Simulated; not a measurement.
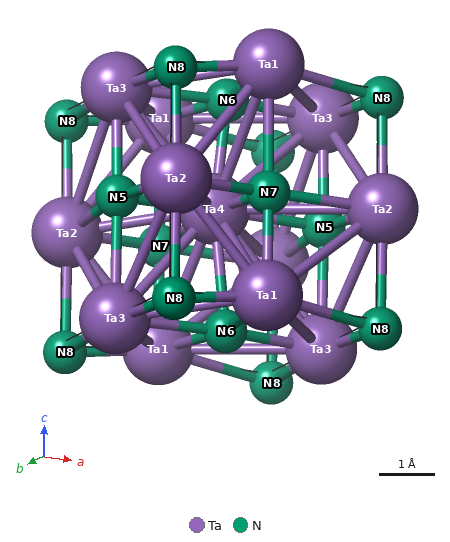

The structure (ball-and-stick view of the cell of the calculation, set on other vectors, seen at an oblique angle; atoms are numbered from 1 in the order of the input). An atom can appear more than once, as a periodic image.

## Single-point calculation of TaN

- system: TaN (P1, 8 atoms in the cell)
- method: DFT PBE, scalar-relativistic, plane waves, PAW, no spin polarisation

The structure derives from an entry of the Crystallography Open Database. It belongs to a series of runs on one base structure; here: all atoms moved at random (sigma 0.1 A a component), cell strained at random (sigma 0.01). Figures and captions count atoms from 1; the log counts them from 0 in places.

What the program printed
```
Engine: dft, x86_64-unknown-linux-gnu
Pseudopotentials: kind: paw
Pseudopotential: Ta, paw, valence charge 13, recommended cutoff 420 eV (normal), Ta.paw
Pseudopotential: N, paw, valence charge 5, recommended cutoff 420 eV (normal), N.paw
Functional definition: PBE
  parameter kappa = 0.804
  parameter beta = 0.06672455060314922
  exchange = pbe_x(kappa = kappa, mu = beta*pi^2/3)
  correlation = pbe_c(beta = beta)
Crystal: 8 atoms, lattice volume = 84.125 Å³
Basis set: ecut = 420 eV, 1659 PW (Γ), exchange–correlation on 60×60×60 points (8 copies of the dense FFT grid, shifted against one another)
Bands: 44, of which v1, the nominal top of the filled ones, is band 36 counted from 1 (35 counted from 0)
Symmetry: 1 space group operations
Space group: P1 (ITA 1), of the structure as read, at distance tolerance 4.4e-5 Å
k-points: 868 of 1728 (time reversal used)
Non-local potential: Ta, projectors of the file, l = 0: 3, l = 1: 2, l = 2: 2, l = 3: 1
Non-local potential: N, projectors of the file, l = 0: 2, l = 1: 2, l = 2: 1
PAW form: soft (Blöchl's): semilocal exchange-correlation on the pseudo side does not see the compensation charge
PAW one-centre angular grid: Ta, 590 points (default); XC on 64 Gauss nodes
PAW one-centre angular grid: N, 110 points (default); XC on 64 Gauss nodes
Initial density: superposition of atomic densities (neutral atoms: chi_scale 0, normalization atom), corrected by the library's trained network
Initial wavefunctions: pseudopotential atomic-orbital guess
Functional: x = pbe(κ = 0.804, μ = 0.2195149727645171), c = pbe(β = 0.06672455060314922)
SCF iter   1: F=—  HF=-41270.612158 eV  |F-HF|=—  |Δ(HF+E_count)|=         —  Δρ=6.08e-3  dr2=3.06e-2  ethr=1.77e-3  ⟨swp⟩=5.2  Hψ=148538  notcnv=0
preconditioner: auto → Kerker (q_TF=auto, 2.658 Å⁻¹)  [metal: Δε(μ)=0.002 eV  Ē_g=9.727 eV  σ=0.150 eV  W_gap=0.01  n_scr=26 (ndim 8)  ℏωp=25.6 eV  f_vac=0.000  D(μ)=3.07/eV (n_scr^D=26)]
SCF iter   2: F=—  HF=-41270.609087 eV  |F-HF|=—  |Δ(HF+E_count)|=   3.07e-3  Δρ=3.19e-3  dr2=6.10e-3  ethr=4.25e-5  ⟨swp⟩=1.1  Hψ=45223  notcnv=0
SCF iter   3: F=—  HF=-41270.608972 eV  |F-HF|=—  |Δ(HF+E_count)|=   1.15e-4  Δρ=9.28e-4  dr2=7.37e-4  ethr=8.47e-6  ⟨swp⟩=2.9  Hψ=54813  notcnv=0
SCF iter   4: F=—  HF=-41270.608880 eV  |F-HF|=—  |Δ(HF+E_count)|=   9.23e-5  Δρ=2.28e-4  dr2=4.34e-5  ethr=1.02e-6  ⟨swp⟩=2.0  Hψ=50978  notcnv=0
SCF iter   5: F=—  HF=-41270.608327 eV  |F-HF|=—  |Δ(HF+E_count)|=   5.53e-4  Δρ=8.89e-5  dr2=5.69e-6  ethr=6.03e-8  ⟨swp⟩=2.0  Hψ=54184  notcnv=0
SCF iter   6: F=—  HF=-41270.608327 eV  |F-HF|=—  |Δ(HF+E_count)|=   4.63e-7  Δρ=1.73e-5  dr2=2.57e-7  ethr=7.91e-9  ⟨swp⟩=2.0  Hψ=51863  notcnv=0
SCF iter   7: F=-41270.608327 eV  HF=-41270.608327 eV  |F-HF|=2.21e-8  |Δ(HF+E_count)|=  3.78e-10  Δρ=5.10e-6  dr2=2.87e-8  ethr=1.39e-10  ⟨swp⟩=14.5  Hψ=266809  notcnv=0
SCF 1 converged in 7 iterations: F = -41270.608327 eV  dr2 = 2.87e-8
  greatest PAW one-centre occupation: 0.999 electrons in one spin orbital (limit 2), on the Ta atom at site 0 (counted from 0), in its partial waves of l = 0
SCF converged after 7 iterations
Free energy (F): -41270.608327 eV
Harris-Foulkes:  -41270.608327 eV  (|F-HF|=2.21e-8)
Internal energy: -41270.573701 eV  (E = F + TS)
E sigma→0 (E₀):  -41270.591014 eV
Entropy (-TS):   -0.034625 eV (-4.328 meV/atom)
Fermi energy:    21.630106 eV
--- Per-component energies (eV) ---
  E_band       = -161.404130
  E_kinetic    = 2015.984721
  E_local      = -2394.085922  (includes V_loc(G=0)·N_el)
  E_nonlocal   = 244.169864
  E_hartree    = 820.439023
  E_xc         = -1123.495583
  E_vxc        = -1134.477017  (∫ρ·V_xc dr)
  E_paw        = -34099.818531  (= ΣΔE_a)
  E_vpaw       = -533.875957  (= ΣTr[D̂ρ^β])
  E_aug_tail   = 0.001022  (compensation charges beyond the density's cutoff)
  E_ewald      = -6733.768295
  E_smearing   = -0.034625  (= −TS)
  E_closure    = 0.000000  (closes the sum)
  Σ components = -41270.608327   (vs F -41270.608327, Δ=0.00e0)
--- Forces (eV/Å), atoms counted from 1 ---
  atom   1  Ta     5.07614489    -0.89936764     1.23346924
  atom   2  Ta    -1.82346542    -0.28550510     0.74322960
  atom   3  Ta     0.56515132     1.22793656    -1.52554486
  atom   4  Ta     1.16368416    -1.31664212    -2.60765903
  atom   5  N     -1.29313545    -0.95305584     0.00399718
  atom   6  N     -0.56995263     0.99135892    -0.37429417
  atom   7  N      1.77822471     1.65041365     1.86140178
  atom   8  N     -4.89667277    -0.41517841     0.66536603
  max |Σ_I F_I| component: 4.00e-5 eV/Å
--- Stress (GPa, compression-positive) ---
       31.961843       1.702269       2.423658
        1.702269       9.843002       0.468260
        2.423659       0.468260      17.554933
  P = ⅓ Tr σ = 19.7866 GPa (197.866 kbar)
--- Band table (eV; the first three rows and the last of 868) ---
  k-point 0: bands = ["-47.4668", "-47.4071", "-47.3049", "-47.2529", "-14.5568", "-14.5152", "-14.5025", "-14.1173", "-14.0724", "-14.0465", "-13.9844", "-13.9381", "-13.9129", "-13.7302", "-13.6751", "-13.5786", "3.0269", "4.2627", "4.3380", "4.3681", "14.5793", "14.7438", "15.1280", "15.6838", "16.1214", "16.2492", "16.7901", "16.9336", "17.0323", "17.2199", "17.5361", "17.5847", "17.8697", "18.0560", "18.4187", "20.0301", "20.4506", "20.8604", "22.1839", "22.5333", "23.4058", "24.0974", "24.5036", "24.5294"]
  k-point 1: bands = ["-47.4660", "-47.4071", "-47.3057", "-47.2529", "-14.5496", "-14.5074", "-14.4942", "-14.1258", "-14.0726", "-14.0486", "-13.9887", "-13.9393", "-13.9086", "-13.7353", "-13.6872", "-13.5823", "3.0831", "4.3015", "4.3615", "4.4070", "14.5371", "14.7039", "15.0146", "15.6700", "16.0351", "16.1153", "16.6491", "16.8138", "16.9735", "17.3172", "17.4195", "17.5885", "17.7932", "18.1281", "18.3575", "19.9927", "20.4669", "20.8257", "22.2265", "22.9708", "23.5288", "24.0330", "24.6650", "24.7454"]
  k-point 2: bands = ["-47.4638", "-47.4070", "-47.3079", "-47.2529", "-14.5291", "-14.4852", "-14.4693", "-14.1444", "-14.0863", "-14.0491", "-14.0014", "-13.9398", "-13.8967", "-13.7589", "-13.7135", "-13.5927", "3.2441", "4.4087", "4.4223", "4.5184", "14.3931", "14.5820", "14.7567", "15.5674", "15.8125", "15.8945", "16.1918", "16.5758", "16.7550", "16.9776", "17.2978", "17.5385", "17.8409", "18.3843", "18.5157", "19.8096", "20.6630", "21.0031", "22.3175", "23.3776", "23.8514", "24.3369", "24.7459", "25.0011"]
  k-point 867: bands = ["-47.4358", "-47.4247", "-47.3003", "-47.2701", "-14.7049", "-14.6566", "-14.6497", "-14.6346", "-13.8810", "-13.8592", "-13.8146", "-13.8091", "-13.7536", "-13.7527", "-13.7085", "-13.5944", "5.8608", "5.9551", "5.9775", "6.0444", "11.4760", "11.5885", "11.6614", "11.7158", "14.0172", "14.1099", "14.2091", "14.3412", "14.4965", "14.5137", "14.6247", "14.8279", "22.5523", "23.0004", "23.2140", "23.3745", "23.4665", "23.7013", "23.7634", "23.9865", "24.1646", "24.1944", "24.2517", "24.4258"]
```

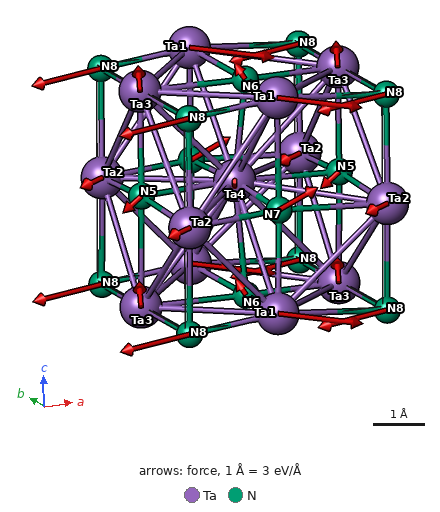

Forces on the atoms as red arrows (ball-and-stick view of the cell of the calculation, set on other vectors, seen slightly off an axis; atoms are numbered from 1 in the order of the input). The largest act on Ta1 (5.30 eV/Å); N8 (4.96 eV/Å); Ta4 (3.14 eV/Å); N7 (3.06 eV/Å), among others. The geometry is not a stationary point of this energy.

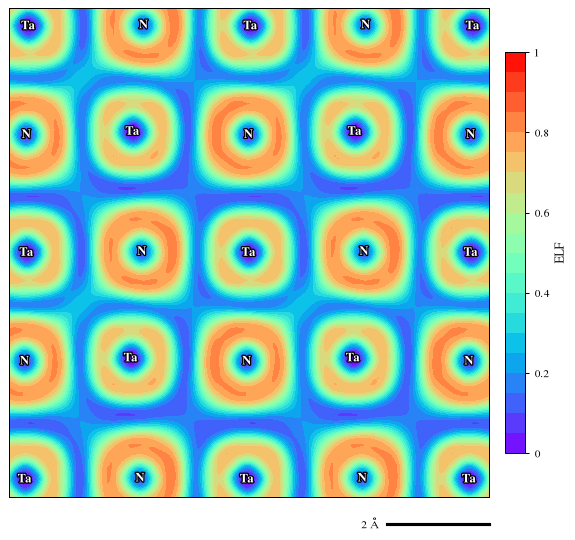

Electron localisation function on the (010) plane of the conventional cell. Ta–N (2.10 Å): the ELF is about 0.20 at the midpoint (no shared pair; the contact is polar). Ta–N (2.13 Å): the ELF is about 0.15 at the midpoint (no shared pair; the contact is polar). Ta–Ta (2.90 Å): the ELF is about 0.30 at the midpoint (no localised pair between them). The strong features right at Ta lie inside the PAW spheres (semicore, d or f shells) and say nothing about bonding. The plotted fields are those of the smooth pseudo-waves, so they aren't physical inside the PAW spheres.

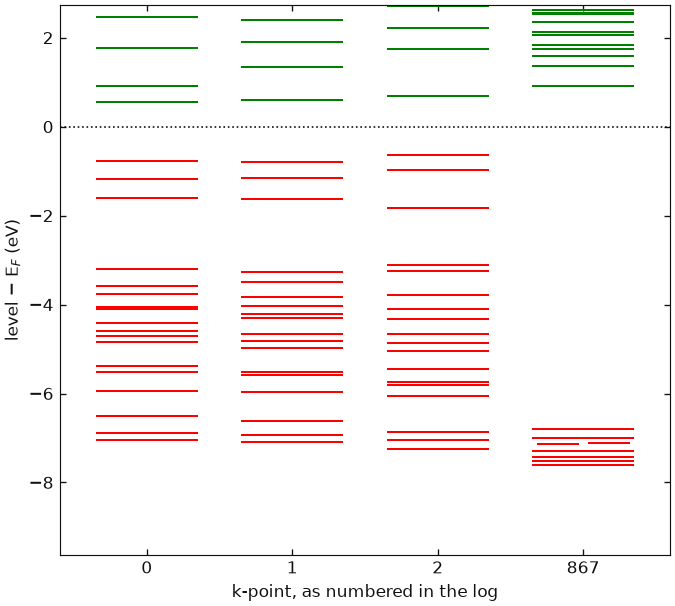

Kohn–Sham levels near the Fermi level (dotted) at the few k-points that the log prints; levels within 0.02 eV of each other stand side by side. The system is metallic on the full mesh.

The run was set up as follows.

The input
```yaml
crystal:
  lattice:
    - [4.3418997078, 0.0166818078, -0.0521917837]
    - [-0.0166818078, -4.4282090845, 0.025111404]
    - [0.0521917837, 0.025111404, -4.3762502632]
  atoms:
    - { symbol: Ta, position: [0.4626413923, -0.0303557621, -0.0148624051] }
    - { symbol: Ta, position: [0.0187242852, 0.5223469524, -0.0154151814] }
    - { symbol: Ta, position: [0.0011203142, 0.0084609918, 0.5067047151] }
    - { symbol: Ta, position: [0.4742389476, 0.4740855112, 0.499040501] }
    - { symbol: "N", position: [-0.0052959832, 0.4875463167, 0.4807881307] }
    - { symbol: "N", position: [0.5185996393, 0.0037091989, 0.4734645782] }
    - { symbol: "N", position: [0.4949640378, 0.5058698342, 0.0405570698] }
    - { symbol: "N", position: [0.0350073669, 0.0283369569, 0.0297225918] }
basis:
  ecutwfc: 420
kpoints:
  mp_grid: { grid: [12, 12, 12] }
hamiltonian:
  xc: pbe
scf:
  occupations: { method: gaussian, width: 0.15 }
output:
  forces: true
  stress: true
  eigenvalues: true
  write_density: true
  write_potential: true
  elf: true
  volumetric_format: npy
```

Launched with:
```bash
dft run input.yaml --threads 1 --pin off --max-ram 2560MiB --backend cpu --events-out ev --progress --plain --runs-dir out
```

Summary

- outcome: converged
- space group (tolerance 0.01 Å): P1 (1)
- electrons treated: 72
- free energy: −41270.6083 eV
- Fermi energy: 21.630 eV
- gap on the k-point mesh: none (metallic)
- pressure: 19.79 GPa
- largest force (length of the vector): 5.301 eV/Å
- hardware: 1 thread of Intel Xeon (Granite Rapids), 32 GiB of memory available, shared host
- wall time: 2.7 min
- peak memory: 2.2 GiB

Spin–orbit coupling is left out, which matters for Ta.
